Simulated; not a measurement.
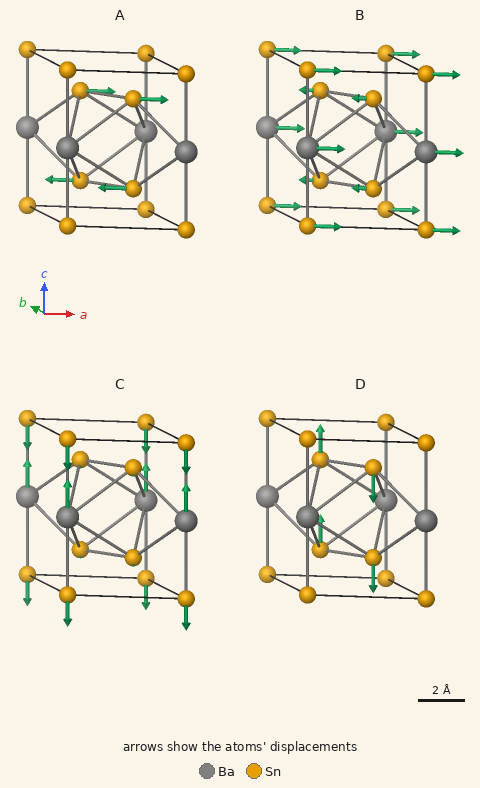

Four optical modes of a crystal of BaSn5 at the zone centre, in no order (one member of each degenerate set). The green arrows are the displacements of the atoms (eigenvector over the root of the mass), of arbitrary overall length and sign. A ball-and-stick model of the cell of the calculation, seen slightly off an axis.

Computed with an electronic-structure code, DFT LDA, scalar-relativistic, plane waves, PAW. Settings: plane-wave cutoff 420 eV; k-point mesh 12 × 12 × 6; occupations fermi dirac; smearing width 0.15 eV; no spin polarisation.

The frequencies depend somewhat on the k-mesh and the smearing.

Q: Rank the modes by frequency, softest first.

A: D (39 cm⁻¹), A (60 cm⁻¹), B (83 cm⁻¹), C (126 cm⁻¹). D, B₁g: The Ba and Sn (1a) atoms stay at rest; all motion is along c; atoms of one kind move against one another, with no net shift of their sublattice. A, E₁g: The Ba and Sn (1a) atoms stay at rest; all motion is along a; atoms of one kind move against one another, with no net shift of their sublattice. B, E₁u: The Ba and Sn (1a) sublattices move against the Sn (4h) sublattice, along a; the kinetic energy is shared as Sn 64 %, Ba 36 %. C, A₂u: The Ba sublattice moves against the Sn (1a) and Sn (4h) sublattices, along c; the kinetic energy is shared as Ba 60 %, Sn 40 %. The crystal is metallic in this run.

Timing: the LDA phonon run behind this took 25 min of wall time on 2 threads of Intel Xeon Platinum 8375C (Ice Lake), with a peak memory of 4.8 GiB. The command was `dft run input.yaml --threads 2 --pin off --max-ram 6144MiB --backend cpu --events-out ev --progress --plain --runs-dir out`. The host was shared, and the program was a development build.
